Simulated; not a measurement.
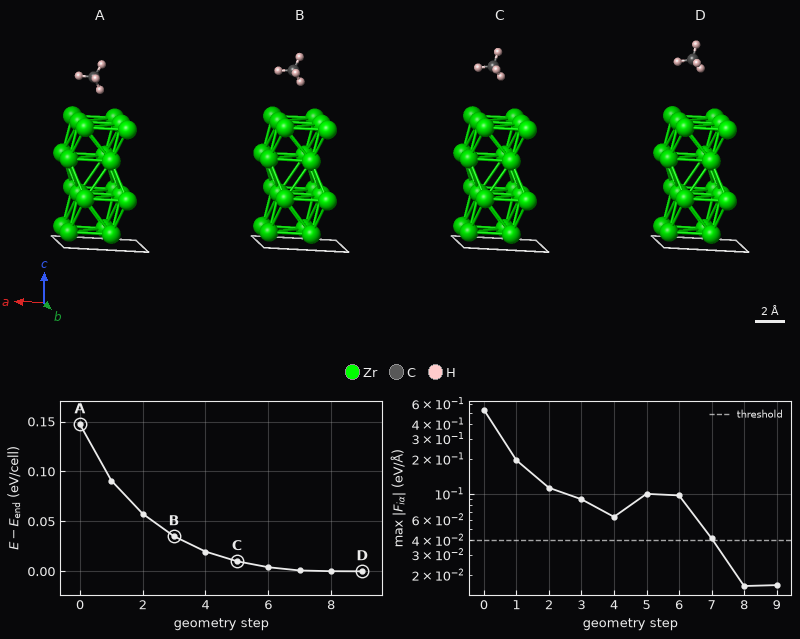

Frames of a constrained relaxation of a slab of composition Zr$_{16}$H$_{4}$C (cut from the P6_3/mmc phase), marked on the history of the run. Style: ball-and-stick. Shown: the cell of the calculation, outlined in the plane, without the vacuum (origin shifted), from a free direction.

Case: 1 CH4 a cell, flat, over a bridge Zr-Zr site. The slab is the (0 0 1) face of Zr with CH4 on it. 8 atoms are held fixed.

All numbers below come from DFT PBE, scalar-relativistic, plane waves, PAW. Set-up: plane-wave cutoff 420 eV; k-point mesh 4 × 4 × 1; occupations gaussian; smearing width 0.1 eV; no spin polarisation; dipole correction; atoms relaxed in a fixed cell; force threshold 0.04 eV/Å; at most 100 steps.

What happens along the run?

Answer. The atom that moves furthest is an H atom (1.54 Å at 16° to the normal (+c side)). By element the largest moves are H 1.54 Å, C 1.26 Å, Zr 0.01 Å. The cell doesn't change. Near-neighbour distances that change, for instance: C–H 1.109 → 1.096 Å, Zr–Zr 3.252 → 3.257 Å. After 9 geometry steps the energy has fallen by 0.147 eV per cell of the calculation. The largest force component left free by the constraints goes from 0.53 to 0.016 eV/Å. From step 0 to 3: an H atom moves most (0.58 Å), energy −0.112 eV per cell of the calculation. From step 3 to 5: H atoms move most (0.39 Å), energy −24.9 meV per cell of the calculation. From step 5 to 9: an H atom moves most (0.58 Å), energy −10.1 meV per cell of the calculation.

| step | E − E(0), meV/atom | largest force component, eV/Å |
| --- | --- | --- |
| 0 | 0.00 | 0.5327 |
| 1 | -2.68 | 0.1952 |
| 2 | -4.26 | 0.1130 |
| 3 | -5.34 | 0.0899 |
| 4 | -6.07 | 0.0634 |
| 5 | -6.53 | 0.1001 |
| 6 | -6.81 | 0.0971 |
| 7 | -6.97 | 0.0414 |
| 8 | -7.00 | 0.0160 |
| 9 | -7.01 | 0.0163 |

Limits of the set-up: the periodic images lie only 6.5 Å apart, so the values are limited by the cell's size.

Time and hardware: the PBE relaxation behind this (21 atoms in its input) needed 5.9 min of wall time on 4 threads of Arm Neoverse V2, with a peak memory of 2.8 GiB. Launch command: `dft run input.yaml --threads 4 --pin off --max-ram 10240MiB --backend cpu --events-out ev --progress --plain --runs-dir out`. The host was shared, so the time is rough. The program was a development build.
